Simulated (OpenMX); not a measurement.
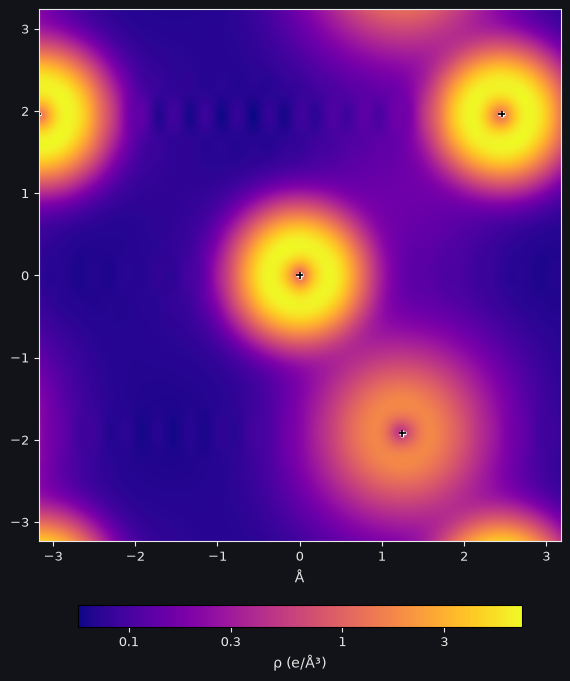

The valence pseudo-density on a plane through atoms (crosses mark nuclei in the plane).

Method: OpenMX 3.8.5, Kohn-Sham DFT of a periodic cell, PBE, OpenMX 2013 PBE set.

Candidates:
A. Hf, a = 4.44 Å, b = 4.44 Å, c = 4.44 Å, α = 90.00°, β = 90.00°, γ = 90.00°. Space group Fm-3m; computed pressure about 3 GPa in this cell.
B. HfTe2, a = 3.99 Å, b = 3.99 Å, c = 7.03 Å, α = 90.00°, β = 90.00°, γ = 120.00°. Space group P-3m1; a structure from a database of computed crystals, not necessarily the ambient phase; not relaxed (largest force 0.3 eV/Å).
C. Sc2C, a = 3.33 Å, b = 3.33 Å, c = 5.65 Å, α = 90.00°, β = 90.00°, γ = 120.00°. Space group P1; a structure from a database of computed crystals, not necessarily the ambient phase; changed on purpose from its base cell (atoms moved at random by about 0.05 A); not relaxed (largest force 0.4 eV/Å).

**Which system is this?**

Candidate C: Sc2C on the (110) plane of the conventional cell, which holds Sc and C. Sc–C (2.29 Å): ρ at the midpoint is about 0.39 e/Å³.

Time and hardware: 3 timed runs behind this (PBE single point) took 45 s to 2.4 min of wall time each, on one thread of Arm Neoverse V1 or Arm Neoverse V2. Launch command of the longest: `openmx HfTe2.dat -nt 1 > HfTe2.std`. The hosts were shared with other jobs.
